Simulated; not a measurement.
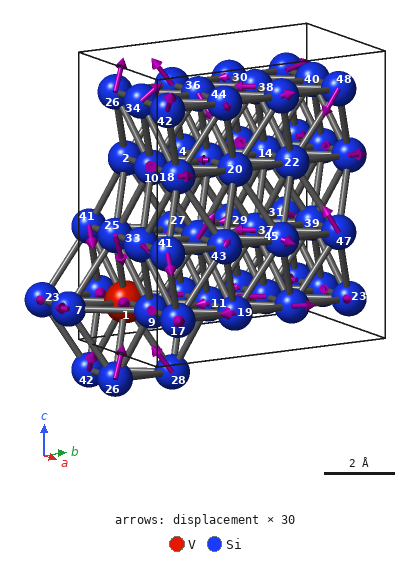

A relaxation of a defect cell of composition VSi47 (cell charge +1). The starting structure is drawn; purple arrows show the displacements, magnified 30 times.

The picture is a ball-and-stick view of the cell of the calculation, seen slightly off an axis.

These are results of an electronic-structure code, DFT, PBE, plane-wave PAW, default files, scalar-relativistic, not measurements. Set-up: plane-wave cutoff 420 eV; k-point mesh 3 × 2 × 2; occupations fermi dirac; smearing width 0.01 eV; no spin polarisation; atoms relaxed in a fixed cell; force threshold 0.03 eV/Å; at most 40 steps.

Q: Atoms of which element are displaced furthest, and by how much?

A: Silicon: up to 0.044 Å, against 0.023 Å for vanadium.

Q: What happened in the run?

A: The energy falls by 0.113 eV per cell of the calculation in 3 geometry steps. Largest force component: 0.44 eV/Å at the start, 0.016 eV/Å at the end. The atom that moves furthest is a Si atom (0.044 Å along [−1 −1 0]). Largest moves by element: Si 0.044 Å, V 0.023 Å. The lattice vectors keep their values. Some distances before and after: Si–V 2.510 → 2.461 Å, Si–Si 2.444 → 2.406 Å, Si–Si 2.444 → 2.477 Å, Si–Si 2.510 → 2.478 Å. The run took 4.1 min on 1 thread of Arm Neoverse V2 (shared host), peak memory 1.2 GiB.

Limits of the set-up: the k-point mesh may be coarse for a cell with partly filled bands; the periodic images lie only 7.3 Å apart, so the values are limited by the cell's size; the cell is charged, on a uniform background, and energies carry no finite-size correction.
